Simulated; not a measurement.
## Run report: NbN, single-point calculation

NbN (Fm-3m, 2 atoms in the cell), set up with DFT, PBE, plane waves, PAW.

The structure derives from an entry of the Crystallography Open Database.

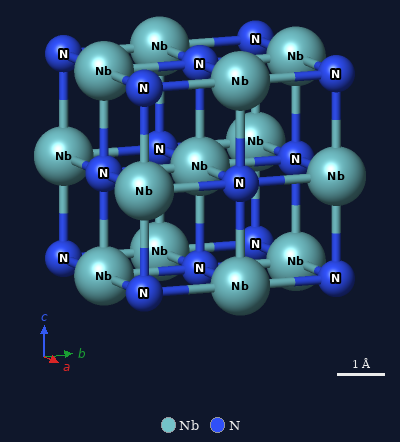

Fig. 1: The structure (ball-and-stick view of the cell 4 times as large as that of the calculation, set on its symmetry axes, seen slightly off an axis).

Input
```yaml
crystal:
  lattice:
    - [0.0, 2.2541310021, 2.2541310021]
    - [2.2541310021, 0.0, 2.2541310021]
    - [2.2541310021, 2.2541310021, 0.0]
  atoms:
    - { symbol: Nb, position: [0.5, 0.5, 0.5] }
    - { symbol: "N", position: [0.0, 0.0, 0.0] }
basis:
  ecutwfc: 420
kpoints:
  mp_grid: { grid: [16, 16, 16] }
hamiltonian:
  xc: pbe
scf:
  occupations: { method: gaussian, width: 0.1 }
  mixing: { algorithm: anderson, beta: 1.5, ndim: 1, preconditioner: none }
  max_iter: 60
output:
  forces: true
  eigenvalues: true
  stress: true
```

Run on 1 thread of Arm Neoverse V1, 24 GiB of memory available, shared host.

Command:
```bash
dft run input.yaml --threads 1 --pin off --max-ram 2560MiB --backend cpu --events-out ev --progress --plain --runs-dir out
```

Log
```
Error: invalid value for `scf.mixing.beta`: must be finite and in (0, 1]; got 1.5
```

What the run reported

```csv
quantity,value
outcome,refused by the program
space group (tolerance 0.01 Å),Fm-3m (225)
```

Diagnosis

A setting was made wrong on purpose: mixing far too strong (`scf.mixing`). Undamped mixing lets the charge slosh. The program refused the input: “invalid value for `scf.mixing.beta`: must be finite and in (0, 1]; got 1.5”

Cost: the run behind this (2 atoms in its input) lasted 0.02 s of wall time on one thread of Arm Neoverse V1. The machine was shared, so the time is rough. The program was a development build.
